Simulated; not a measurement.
The coordinates of a crystal:

Space group I-42d (No. 122). a = 4.949 Å, b = 4.949 Å, c = 7.312 Å, α = 90.00°, β = 90.00°, γ = 90.00°
```
atom  site  symmetry       x       y       z
   O    8d       .2.  0.0980  0.7500  0.6250
  Si    4b      -4..  0.0000  0.0000  0.5000
```

**What does this file describe?**

The solid is SiO2. Within 0.01 Å the space group is I-42d (No. 122), body-centred tetragonal. Content of the cell: 4 Si, 8 O (Z = 4). The coordination shell of O holds two Si in a bent arrangement at 1.61 Å. Si is coordinated by four O in a tetrahedral arrangement at 1.61 Å. The bonds build a three-dimensional framework.

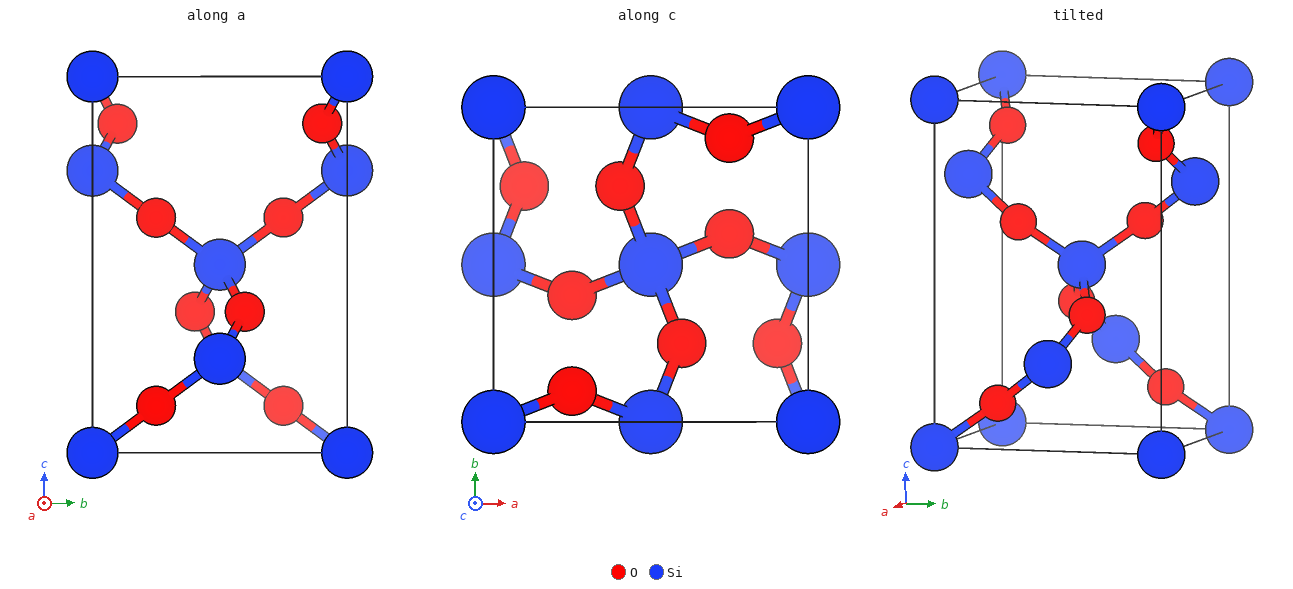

An orthographic ball-and-stick view of the structure, along the a axis, along the c axis and slightly off an axis. The parallelepiped is the drawn cell (a repeat of the simulation cell). Colours: silicon blue, oxygen red.

The model was built from a structure as deposited in the Crystallography Open Database. What is shown is the relaxed result from the program, DFT r2SCAN, scalar-relativistic, plane waves, PAW.

Time and hardware: the r2SCAN cell relaxation behind this (6 atoms in its input) needed 3 min (wall time) on one thread of Intel Xeon 6975P-C (Granite Rapids), with a peak memory of 0.7 GiB. The host was shared, and the program was a development build.
